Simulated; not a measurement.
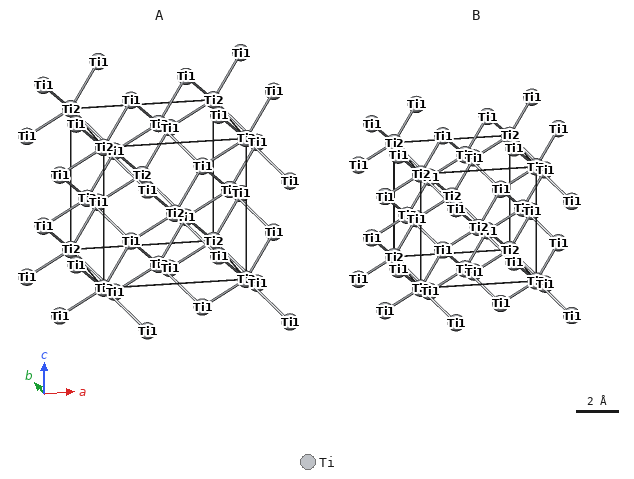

Two geometries of solid Ti (a generated structure, set up in Fd-3m), drawn at one scale. One is the start of a relaxation, the other its converged end. The picture is a ball-and-stick view of the conventional cell (4 times the calculation's cell), seen from a free direction. Lengths and directions refer to the drawn axes.

All numbers below come from an electronic-structure code, DFT PBE, scalar-relativistic, plane waves, PAW. Set-up: plane-wave cutoff 420 eV; k-point mesh 10 × 10 × 10; occupations gaussian; smearing width 0.1 eV; no spin polarisation; cell and atoms relaxed; force threshold 0.01 eV/Å; at most 60 steps.

**Which geometry has the lower energy?**

Structure B is the relaxed one. Case: Si → Ti on all its sites, cell and atoms relaxed. Over 5 accepted moves (6 points after the start) the energy falls by 657 meV per atom. All forces vanish by symmetry, so only the cell relaxes. Pressure: −7.04 GPa at the start and 0.08 GPa at the end. At 1 point the geometry stayed and the basis and grid were re-selected for the new cell (energy shift of 1.3 meV per atom at most each time). The atoms keep their places relative to the cell (all moves are under 0.005 Å). Cell: a = b = c 6.997 → 5.673 Å (−18.9 %). Volume −46.7 %. Near-neighbour distances that change, for instance: Ti1–Ti2 3.030 → 2.456 Å. The space group stays Fd-3m (No. 227).

Timing: the PBE cell relaxation behind this (2 atoms in its input) took 26 s of wall time on one thread of Arm Neoverse V1, with a peak memory of 0.38 GiB. The command was `dft run input.yaml --threads 1 --pin off --max-ram 2560MiB --backend cpu --events-out ev --progress --plain --runs-dir out`. The host was shared, so the time is rough. The program was a development build.
